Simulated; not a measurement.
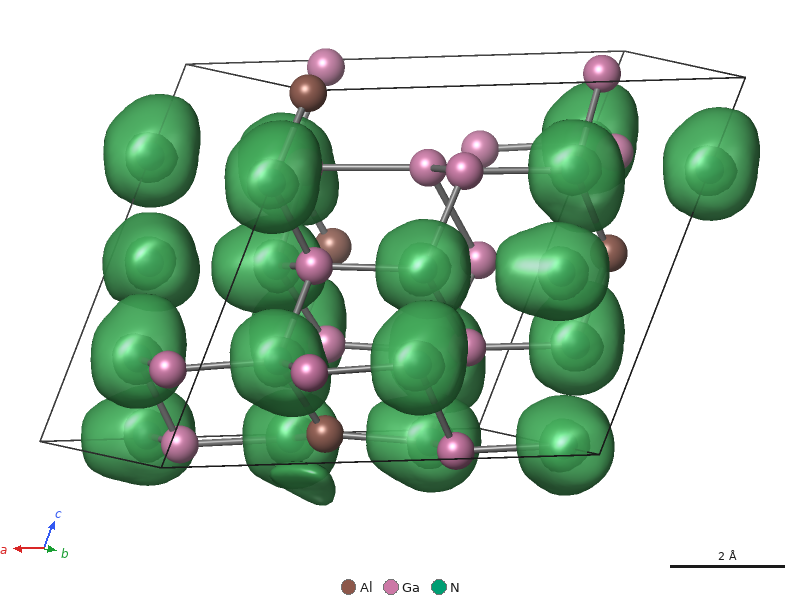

*Al4Ga13N15 (cell charge −1, with a compensating background) (cell with a defect). Isosurface of the ELF at 0.7 (green), seen at an oblique angle. Only the valence region is drawn (cores and ρ < 0.01 e/Å³ removed). Sticks mark near contacts.*

Spin-polarised.

These are results of an electronic-structure code, DFT PBEsol, scalar-relativistic, plane waves, PAW, not measurements.

Question: Where are the electrons localised?

Answer: At this value the surface marks out 15 regions on N in which the atom's valence shell and bonds are merged and one pocket between the atoms, centred on no nucleus (multi-centre or interstitial), counted in one cell of 32 atoms. Any copies at cell faces, edges or corners count once. Profiles from the grid: Al–N (1.87 Å): the ELF peaks at about 0.90 between the atoms; a polar covalent bond. Ga–N (1.91 Å): the ELF peaks at about 0.85 in the valence shell of N, 0.6 Å from its nucleus, and is about 0.50 at the midpoint.

Cost: the PBEsol relaxation behind this (32 atoms in its input) needed 71 s of wall time on 4 threads of Arm Neoverse V1, with a peak memory of 1.4 GiB. The host was shared, and the program was a development build.
